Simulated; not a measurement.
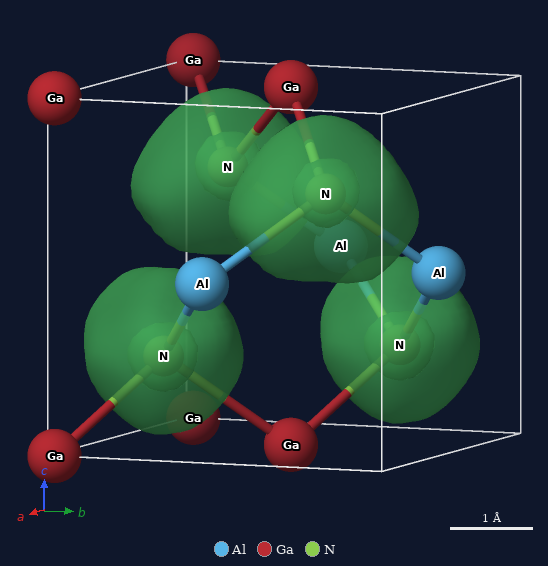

The picture shows: AlGaN2. Isosurface of the ELF at 0.65 (green), seen slightly off an axis. Only the valence region is drawn (cores and ρ < 0.01 e/Å³ removed). Sticks mark near contacts.

Space group C2; a cell that goes back to a database of computed crystals (as listed there, or changed since), not necessarily the ambient phase; not relaxed (largest force 1.4 eV/Å).

The calculation used DFT PBEsol, scalar-relativistic, plane waves, PAW.

In a PAW calculation such maps are meaningful between the atoms, not at the nuclei.

> What do the ELF domains correspond to?

The surface consists of four regions on N in which the atom's valence shell and bonds are merged, counted in one cell of 8 atoms. Regions shared between cells count once. Along the contacts the grid gives the following. Al–N (1.89 Å): the ELF peaks at about 0.90 between the atoms, as expected for a polar covalent bond. Ga–N (1.91 Å): the ELF peaks at about 0.85 in the valence shell of N, 0.6 Å from its nucleus, and is about 0.50 at the midpoint.

> Does the calculation make it a metal, or give it a gap?

It is gapped, with a Kohn–Sham gap of 2.7 eV at the computed k-points (the band edges may lie off the mesh, which would make the gap smaller).

Timing: the PBEsol single point behind this (4 atoms in its input) took 12 s of wall time on one thread of Arm Neoverse V2, with a peak memory of 0.39 GiB. Launch command: `dft run input.yaml --threads 1 --pin off --max-ram 2048MiB --backend cpu --events-out ev --progress --plain --runs-dir out`. The host was shared, so the time is rough. The program was a development build.
